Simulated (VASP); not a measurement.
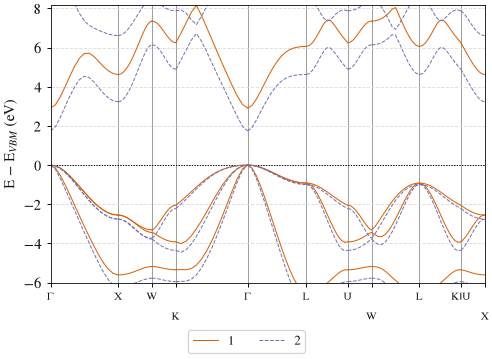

Band structures of zincblende GaN, space group F-43m (No. 216), 2 atoms in the primitive cell (cubic a = 4.494 Å), by two methods on the same cell. Each is counted from its own valence-band top.

Q: Which curve is which? The methods: TB-mBJ, PBEsol.

A: 1 is TB-mBJ; 2 is PBEsol. TB-mBJ gives a gap of 2.92 eV along the path and PBEsol gives a gap of 1.74 eV along the path.

Settings. TB-mBJ: VASP PAW PBE potentials, release 64 (Ga_d, N), no spin polarisation, no spin-orbit coupling, 10×10×10 k mesh, 520 eV cutoff, Gaussian smearing of 0.02 eV (VASP 6.6.1). PBEsol: VASP PAW PBE potentials, release 64 (Ga_d, N), no spin polarisation, no spin-orbit coupling, 10×10×10 k mesh, 520 eV cutoff, Gaussian smearing of 0.02 eV (VASP).

The PAW data sets were made with another functional. The usual form of GaN is wurtzite. The cell was derived from a database entry in an earlier step, so it needn't be the measured one. TB-mBJ: this is a model potential built to give gaps, with no total energy. LDA, GGA and most meta-GGA functionals understate gaps.

Wall times with 2 atoms in the input: PBEsol band structure, 21 s; TB-mBJ band structure, 78 s. They ran on one MPI rank of Intel Xeon Platinum 8488C (Sapphire Rapids). Launch command: `mpirun -np 1 vasp_std > vasp.out`. This isn't a like-for-like benchmark. The hosts were shared, so the times are rough.
